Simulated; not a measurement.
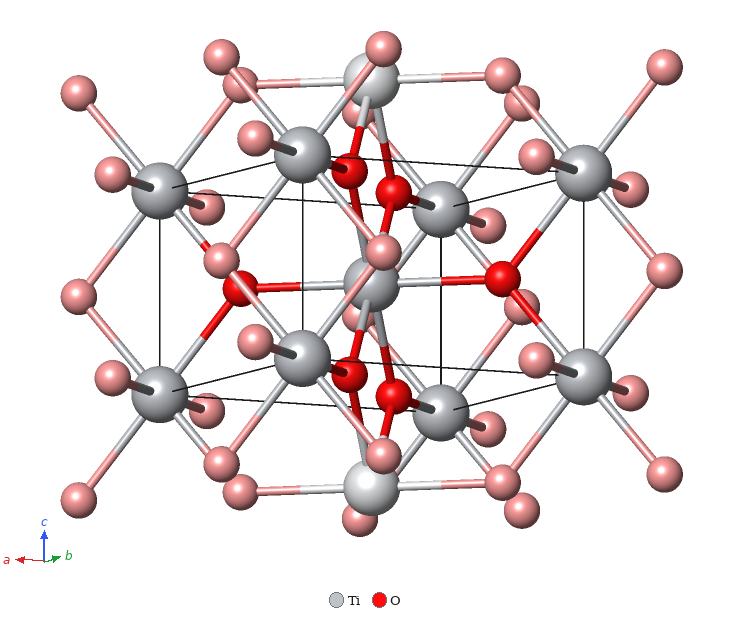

Structure drawing (ball-and-stick), viewed from a general direction. The parallelepiped is the conventional unit cell. Outside the box, the atoms bonded to those within are drawn, in fainter colours. Cell: a = 4.597 Å, b = 4.597 Å, c = 2.993 Å, α = 90.00°, β = 90.00°, γ = 90.00°.

Give a description of the structure.

The structure is one of TiO2. Space group Pnnm (No. 58), lattice primitive orthorhombic. Cell content: 2 Ti, 4 O, that is 2 formula units. Around each Ti lie six O in a distorted octahedral arrangement at about 2.0 Å. O is coordinated by three Ti at about 2.0 Å. Some metal-metal contacts may not be counted. The bonds build a three-dimensional framework.

Provenance: a structure as deposited in the Crystallography Open Database. The cell was then strained or its atoms displaced on purpose. A calculation with the program used it as input.

The r2SCAN+U single point behind this (6 atoms in its input) took 11 s of wall time on 2 threads of AMD EPYC 7R43 (Zen 3), with a peak memory of 0.77 GiB. The host was shared, and the program was a development build.
